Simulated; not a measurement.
## GeSe: a changed input and its effect

System: GeSe (slab, 8 atoms in the cell).
Method of the first run: DFT PBE+D3(BJ), scalar-relativistic, plane waves, PAW, PAW set soft_1, no spin polarisation.

The structure derives from an entry of the Crystallography Open Database. Text and figures count atoms from 1; the logs count them from 0 in places.

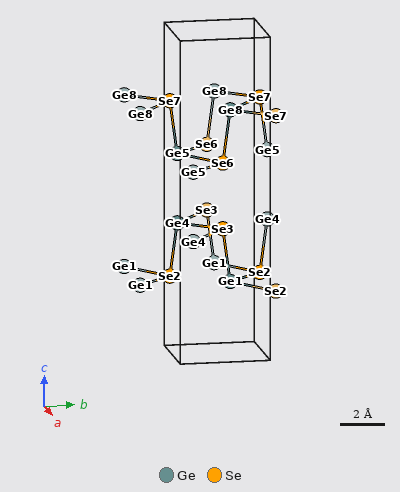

Fig. 1: The structure (ball-and-stick view of the cell of the calculation, with the vacuum cut short, seen slightly off an axis; neighbours outside the cell are drawn fainter; atoms are numbered from 1 in the order of the input). Near neighbours in the crystal (not all of them lie inside the picture): Ge has 3 Se at 2.54 to 2.66 Å; Se has 3 Ge at 2.54 to 2.66 Å.

## Input, the first run
```yaml
crystal:
  lattice:
    - [3.9628572964, 0.0, 0.0]
    - [0.0, 4.2334885661, 0.0]
    - [0.0, 0.0, 22.702039197]
  atoms:
    - { symbol: Ge, position: [0.75, 0.5989648764, 0.2021365247] }
    - { symbol: Se, position: [0.25, 0.0174857605, 0.1982200789] }
    - { symbol: Se, position: [0.75, 0.5174857605, 0.3127921477] }
    - { symbol: Ge, position: [0.25, 0.0989648764, 0.3088757019] }
    - { symbol: Ge, position: [1.25, 1.0989648764, 0.4537006925] }
    - { symbol: Se, position: [0.75, 0.5174857605, 0.4497842467] }
    - { symbol: Se, position: [1.25, 1.0174857605, 0.5643563156] }
    - { symbol: Ge, position: [0.75, 0.5989648764, 0.5604398698] }
basis:
  ecutwfc: 420
kpoints:
  mp_grid: { grid: [7, 6, 1] }
hamiltonian:
  xc: pbe
  pseudopotentials: { kind: paw, paw: { folder: soft_1 } }
  dispersion: d3bj
scf:
  occupations: { method: gaussian, width: 0.05 }
output:
  forces: true
  eigenvalues: true
efield:
  axis: 3
  dipole_correction: true
  ramp_width: 0.04
```

Launched with:
```bash
dft run input.yaml --threads 2 --pin off --max-ram 6144MiB --backend cpu --events-out ev --progress --plain --runs-dir out
```

Hardware: 2 threads of AMD EPYC (Zen 3), 32 GiB of memory available, shared host.

## Output, shortened to warnings, some set-up lines, iterations and results (the first run)
```
WARN: dispersion: an atom stands within reach of a switch of its C6 between two reference coordination numbers of its element: through that C6 alone, e_disp changes by 0.025 eV or more while the distances to its neighbours run over a stretch of 0.05 Å that contains this geometry (sites counted from 0 in the run's list of atoms or, in a supercell that it derives, in that cell's: here a list of 8) …
Basis set: ecut = 420 eV, 7421 PW (Γ), exchange–correlation on 54×60×320 points (8 copies of the dense FFT grid, shifted against one another)
Symmetry: 2 space group operations
k-points: 16 of 42 (time reversal used)
Initial density: superposition of atomic densities (neutral atoms: chi_scale 0, normalization atom)
[...]
SCF iter   1: F=—  HF=-39060.455642 eV  |F-HF|=—  |Δ(HF+E_count)|=         —  Δρ=1.76e-2  dr2=1.75e0  ethr=1.46e-3  p=-0.000 e·Å  D=-2.11e-7 V/Å  ΔV_dip=0.00 eV  …
SCF iter   2: F=—  HF=-39060.075057 eV  |F-HF|=—  |Δ(HF+E_count)|=   3.81e-1  Δρ=8.42e-3  dr2=2.36e-1  ethr=1.46e-3  p=0.000 e·Å  D=3.23e-6 V/Å  ΔV_dip=-0.00 eV  …
SCF iter   3: F=—  HF=-39060.060139 eV  |F-HF|=—  |Δ(HF+E_count)|=   1.49e-2  Δρ=3.29e-3  dr2=4.84e-2  ethr=1.97e-4  p=0.000 e·Å  D=4.81e-7 V/Å  ΔV_dip=-0.00 eV  …
SCF iter   4: F=—  HF=-39060.064899 eV  |F-HF|=—  |Δ(HF+E_count)|=   4.76e-3  Δρ=1.16e-3  dr2=3.27e-2  ethr=4.04e-5  p=0.000 e·Å  D=3.28e-6 V/Å  ΔV_dip=-0.00 eV  …
SCF iter   5: F=—  HF=-39060.063358 eV  |F-HF|=—  |Δ(HF+E_count)|=   1.54e-3  Δρ=5.50e-4  dr2=6.58e-3  ethr=2.73e-5  p=-0.000 e·Å  D=-9.98e-7 V/Å  ΔV_dip=0.00 eV  …
SCF iter   6: F=—  HF=-39060.063230 eV  |F-HF|=—  |Δ(HF+E_count)|=   1.29e-4  Δρ=2.13e-4  dr2=3.64e-4  ethr=5.49e-6  p=0.000 e·Å  D=1.78e-6 V/Å  ΔV_dip=-0.00 eV  …
SCF iter   7: F=—  HF=-39060.063399 eV  |F-HF|=—  |Δ(HF+E_count)|=   1.69e-4  Δρ=6.20e-5  dr2=2.04e-5  ethr=3.03e-7  p=-0.000 e·Å  D=-9.95e-6 V/Å  ΔV_dip=0.00 eV  …
SCF iter   8: F=—  HF=-39060.063392 eV  |F-HF|=—  |Δ(HF+E_count)|=   7.23e-6  Δρ=1.84e-5  dr2=1.15e-6  ethr=1.70e-8  p=0.000 e·Å  D=1.71e-5 V/Å  ΔV_dip=-0.00 eV  …
SCF iter   9: F=—  HF=-39060.063394 eV  |F-HF|=—  |Δ(HF+E_count)|=   1.97e-6  Δρ=6.83e-6  dr2=1.18e-6  ethr=9.60e-10  p=-0.000 e·Å  D=-6.53e-5 V/Å  ΔV_dip=0.00 eV  …
SCF iter  10: F=—  HF=-39060.063394 eV  |F-HF|=—  |Δ(HF+E_count)|=   1.06e-7  Δρ=5.87e-6  dr2=1.25e-6  ethr=9.60e-10  p=0.000 e·Å  D=6.93e-5 V/Å  ΔV_dip=-0.00 eV  …
SCF iter  11: F=—  HF=-39060.063394 eV  |F-HF|=—  |Δ(HF+E_count)|=   9.02e-8  Δρ=2.07e-6  dr2=1.02e-7  ethr=9.60e-10  p=0.000 e·Å  D=1.90e-5 V/Å  ΔV_dip=-0.00 eV  …
SCF iter  12: F=-39060.063394 eV  HF=-39060.063394 eV  |F-HF|=3.82e-9  |Δ(HF+E_count)|=   4.24e-9  Δρ=6.18e-7  dr2=5.33e-9  ethr=8.33e-11  p=0.000 e·Å  D=3.74e-6 V/Å  …
SCF 1 converged in 12 iterations: F = -39060.063394 eV  dr2 = 5.33e-9
SCF converged after 12 iterations
Free energy (F): -39060.063394 eV
Harris-Foulkes:  -39060.063394 eV  (|F-HF|=3.82e-9)
Internal energy: -39060.063394 eV  (E = F + TS)
E sigma→0 (E₀):  -39060.063394 eV
Fermi energy:    2.173569 eV
Dipole field:    D = -0.000048 V/Å  (p = -0.000102 e·Å, saw-weighted, corrected)
Work function:   Φ+ = 4.1057 eV   Φ− = 4.1046 eV
Levels:          The Fermi level and band energies are counted from a zero that moves with the ramp; work functions are not
--- Per-component energies (eV) ---
  E_band       = -2907.832623
  E_kinetic    = 805.075530
  E_local      = -98767.146903  (includes V_loc(G=0)·N_el)
  E_nonlocal   = -567.211783
  E_hartree    = 49057.090641
  E_xc         = -627.789279
  E_vxc        = -621.240230  (∫ρ·V_xc dr)
  E_paw        = -16547.107407  (= ΣΔE_a)
  E_vpaw       = -1871.492794  (= ΣTr[D̂ρ^β])
  E_aug_tail   = -0.001479  (compensation charges beyond the density's cutoff)
  E_efield     = 0.000000  (sawtooth field / dipole correction)
  E_vefield    = 0.000000  (∫n·V_field dr)
  E_ewald      = 27589.329216
  E_disp       = -2.301929  (pairwise vdW)
  E_smearing   = -0.000000  (= −TS)
  E_closure    = -0.000000  (closes the sum)
  Σ components = -39060.063394   (vs F -39060.063394, Δ=0.00e0)
--- Forces (eV/Å), atoms counted from 1 ---
  atom   1  Ge     0.00000000    -0.06247357    -0.07918247
  atom   2  Se     0.00000000     0.02137088    -0.01261435
  atom   3  Se     0.00000000     0.07336126    -0.49525324
  atom   4  Ge     0.00000000    -0.03225913    -0.08348878
  atom   5  Ge     0.00000000    -0.03226107     0.08344982
  atom   6  Se     0.00000000     0.07337205     0.49528519
  atom   7  Se     0.00000000     0.02136352     0.01265922
  atom   8  Ge     0.00000000    -0.06247506     0.07915830
  max |Σ_I F_I| component: 1.37e-5 eV/Å
```

For the second run the input was changed thus:
```diff
+  max_iter: 75
+magnetization:
+  spin_polarized: true
+  initial_magnetization: 7
```

How does the second run compare with the first run?

The energy is the same within 0.01 meV per atom. With spin allowed, the absolute moment of the cell comes to 0.00 μB. The SCF takes 17 iterations against 12. On the same kind of shared host the second run took about 3.3 times as long.

## Output, shortened to warnings, some set-up lines, iterations and results (the second run)
```
WARN: dispersion: an atom stands within reach of a switch of its C6 between two reference coordination numbers of its element: through that C6 alone, e_disp changes by 0.025 eV or more while the distances to its neighbours run over a stretch of 0.05 Å that contains this geometry (sites counted from 0 in the run's list of atoms or, in a supercell that it derives, in that cell's: here a list of 8) …
WARN: the starting moments were not kept: the SCF closed with an absolute magnetisation of 1.4e-5 μB, where they sum to 7 μB in size (8 sites). That is at most 0.1 of that sum. Measured as dr2_m measures the in/out step, that magnetisation stands 5.4e-12 eV from none, at or under the dr2_threshold of 1.0e-7 eV: it is no larger than a step whose dr2_m would equal this threshold. The system may …
Basis set: ecut = 420 eV, 7421 PW (Γ), exchange–correlation on 54×60×320 points (8 copies of the dense FFT grid, shifted against one another)
Symmetry: 2 space group operations
k-points: 16 of 42 (time reversal used)
Initial density: superposition of atomic densities (neutral atoms: chi_scale 0, normalization atom)
[...]
SCF iter   1: F=—  HF=-39050.230659 eV  |F-HF|=—  |Δ(HF+E_count)|=         —  Δρ=5.91e-2 (↑5.83e-2 ↓5.91e-2)  dr2=5.46e-1  dr2_m=1.19e1  M=7.000 μB ∫|m|=7.078 μB  β_m=1.00  …
SCF iter   2: F=—  HF=-39054.805260 eV  |F-HF|=—  |Δ(HF+E_count)|=         —  Δρ=1.95e-2 (↑1.63e-2 ↓1.95e-2)  dr2=1.56e0  dr2_m=8.94e-1  M=0.000 μB ∫|m|=0.443 μB  β_m=0.30  …
SCF iter   3: F=—  HF=-39057.282550 eV  |F-HF|=—  |Δ(HF+E_count)|=    2.48e0  Δρ=1.31e-2 (↑1.14e-2 ↓1.31e-2)  dr2=4.81e-1  dr2_m=4.35e-1  M=0.000 μB ∫|m|=0.348 μB  β_m=0.30  …
SCF iter   4: F=—  HF=-39058.695528 eV  |F-HF|=—  |Δ(HF+E_count)|=    1.41e0  Δρ=8.22e-3 (↑8.03e-3 ↓8.22e-3)  dr2=6.58e-2  dr2_m=2.12e-1  M=0.000 μB ∫|m|=0.275 μB  β_m=0.30  …
SCF iter   5: F=—  HF=-39059.398517 eV  |F-HF|=—  |Δ(HF+E_count)|=   7.03e-1  Δρ=5.46e-3 (↑5.46e-3 ↓5.45e-3)  dr2=2.40e-3  dr2_m=1.03e-1  M=0.000 μB ∫|m|=0.212 μB  β_m=0.30  …
[... 8 lines ...]
SCF iter  14: F=—  HF=-39060.063393 eV  |F-HF|=—  |Δ(HF+E_count)|=   5.29e-6  Δρ=7.27e-6 (↑7.27e-6 ↓6.17e-6)  dr2=6.64e-8  dr2_m=1.56e-7  M=0.000 μB ∫|m|=0.001 μB  β_m=0.63  …
SCF iter  15: F=-39060.063394 eV  HF=-39060.063394 eV  |F-HF|=2.76e-8  |Δ(HF+E_count)|=   2.93e-7  Δρ=3.20e-6 (↑2.45e-6 ↓3.20e-6)  dr2=1.00e-8  dr2_m=2.71e-8  M=0.000 μB …
SCF iter  16: F=-39060.063394 eV  HF=-39060.063394 eV  |F-HF|=1.45e-9  |Δ(HF+E_count)|=   5.74e-8  Δρ=4.69e-7 (↑4.69e-7 ↓4.32e-7)  dr2=6.91e-11  dr2_m=7.03e-10  M=0.000 μB …
SCF iter  17: F=-39060.063394 eV  HF=-39060.063394 eV  |F-HF|=2.18e-11  |Δ(HF+E_count)|=   1.92e-9  Δρ=1.39e-7 (↑9.23e-8 ↓1.39e-7)  dr2=4.30e-11  dr2_m=4.29e-11  M=0.000 μB …
SCF 1 converged in 17 iterations: F = -39060.063394 eV  dr2 = 4.30e-11
WARN: the starting moments were not kept: the SCF closed with an absolute magnetisation of 1.4e-5 μB, where they sum to 7 μB in size (8 sites). That is at most 0.1 of that sum. Measured as dr2_m measures the in/out step, that magnetisation stands 5.4e-12 eV from none, at or under the dr2_threshold …
SCF converged after 17 iterations
Magnetization: 0.0000 μB (60.0000 up, 60.0000 down)
Absolute magnetization: 0.0000 μB (∫|ρ↑−ρ↓|, with the PAW one-centre terms)
Spin contamination: 0.0000 ħ² per cell (⟨S²⟩ above its minimum at these occupations)
Per-site moments (μB) at R_I (Å): [(5.754785616745742e-7, 1.045967937384331), (-7.301935905801209e-7, 1.045967937384331), (-8.077688802113267e-7, 1.045967937384331), (7.174044006092164e-7, 1.045967937384331), (7.177572945145951e-7, 1.0459679383120843), (-8.09221103101967e-7, 1.045967938312085), …
Free energy (F): -39060.063394 eV
Harris-Foulkes:  -39060.063394 eV  (|F-HF|=2.18e-11)
Internal energy: -39060.063394 eV  (E = F + TS)
E sigma→0 (E₀):  -39060.063394 eV
Fermi energy:    2.173564 eV
Dipole field:    D = -0.000000 V/Å  (p = -0.000001 e·Å, saw-weighted, corrected)
Work function:   Φ+ = 4.1052 eV   Φ− = 4.1052 eV
[...]
```

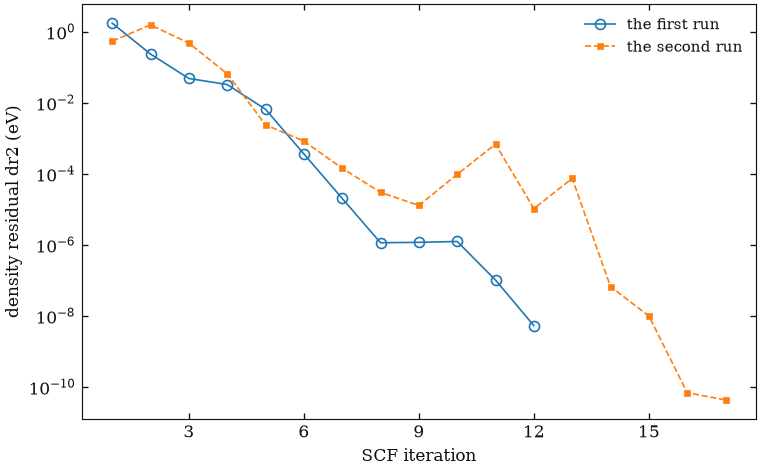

Fig. 2: Convergence of the two runs: density residual dr2 against the SCF iteration. The first run takes 12 iterations in all, and the second run takes 17.

## The two runs side by side

| quantity | the first run | the second run |
| --- | --- | --- |
| outcome | converged | converged |
| free energy per atom (eV) | −4882.5079 | −4882.5079 |
| gap on the mesh (eV) | 0.82 | 0.82 |
| work function (eV) | 4.11 | – |
| largest force (eV/Å) | 0.501 | 0.501 |
| SCF iterations | 12 | 17 |
| irreducible k-points | 16 | 16 |
| plane waves at Γ | 7421 | 7421 |
| net moment of the cell (μB) | – | 0.00 |
| absolute moment of the cell (μB) | – | 0.00 |
| wall time (shared host) | 36 s | 2 min |

For the second run: This input holds a deliberate fault: a spin that needn't suit the system (`magnetization`). It hardly changed the energy here: the run converged to that of the sound run within 1 meV per atom. Warnings: starting moments were lost or changed.
